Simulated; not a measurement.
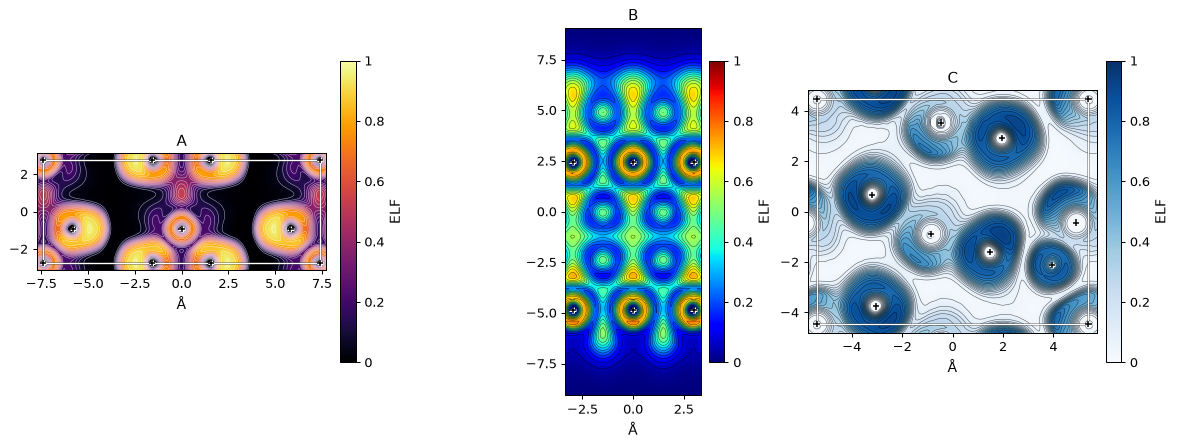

The ELF of 3 systems, each on a plane through atoms (crosses mark nuclei in the plane).

Theory: DFT PBE, scalar-relativistic, plane waves, PAW.

System 1: Ta (slab), the (100) plane of the calculation cell, a cut from vacuum to vacuum. Computed without spin polarisation.

```
CELL_PARAMETERS angstrom
2.98613 0.00000 0.00000
-1.49306 2.58606 0.00000
0.00000 0.00000 24.75265
ATOMIC_POSITIONS crystal
Ta 0.66667 0.33333 0.30300
Ta 0.33333 0.66667 0.40150
Ta 0.00000 0.00000 0.50000
Ta 0.66667 0.33333 0.59850
Ta 0.33333 0.66667 0.69700
```

System 2: WS2, the (110) plane of the conventional cell. Space group P6₃/mmc.

```
CELL_PARAMETERS angstrom
3.18778 0.00000 0.00000
-1.59389 2.76070 0.00000
0.00000 0.00000 14.77497
ATOMIC_POSITIONS crystal
W 0.33333 0.66667 0.25000
W 0.66667 0.33333 0.75000
S 0.33333 0.66667 0.64367
S 0.66667 0.33333 0.14367
S 0.33333 0.66667 0.85633
S 0.66667 0.33333 0.35633
```

System 3: Ge8S8F (cell charge −1, with a compensating background) (cell with a defect), the (110) plane of the calculation cell. 

```
Ge S F
1.0
     0.00000    3.66482   -4.45824
     0.00000    3.66482    4.45824
    10.78541    0.00000    0.00000
Ge S F
8 8 1
Direct
  0.96155 0.30538 0.85762
  0.44551 0.78944 0.85776
  0.05631 0.69623 0.15762
  0.50790 0.24562 0.11301
  0.95127 0.80029 0.61407
  0.45447 0.29714 0.57832
  0.04567 0.18897 0.40577
  0.56308 0.70678 0.40677
  0.87280 0.37216 0.63916
  0.37936 0.87885 0.63918
  0.13389 0.61851 0.37519
  0.63059 0.12155 0.36176
  0.37520 0.37570 0.79422
  0.88222 0.86878 0.83891
  0.63991 0.64677 0.19064
  0.10574 0.11325 0.18961
  0.32066 0.43452 0.02269
```

Question: Match each panel to its system.

Answer: Panel A is system 2, WS2: the plane holds W and S. W–S (2.42 Å): the ELF peaks at about 0.85 in the valence shell of S, 0.8 Å from its nucleus, and is about 0.50 at the midpoint. Panel B is system 1, Ta: the plane holds Ta. Ta–Ta (2.99 Å): the ELF is about 0.30 at the midpoint. Panel C is system 3, Ge8S8F: the plane holds Ge, S and F. Ge–F (1.94 Å): the ELF peaks at about 0.80 in the valence shell of F, 0.6 Å from its nucleus, and is about 0.30 at the midpoint; no localised pair shows between them.

Wall-clock times: PBE single point (5 atoms), 18 s on one thread of Arm Neoverse V1; PBE relaxation (17 atoms), 2.1 min on 4 threads of Arm Neoverse V2; PBE cell relaxation (6 atoms), 2.2 min on one thread of Intel Xeon at 2.5 GHz (Skylake/Cascade Lake). Launch command of the longest: `dft run input.yaml --threads 1 --pin off --max-ram 2560MiB --backend cpu --events-out ev --progress --plain --runs-dir out`. Each time covers all that its run computed. The hosts were shared with other jobs. The program was a development build.
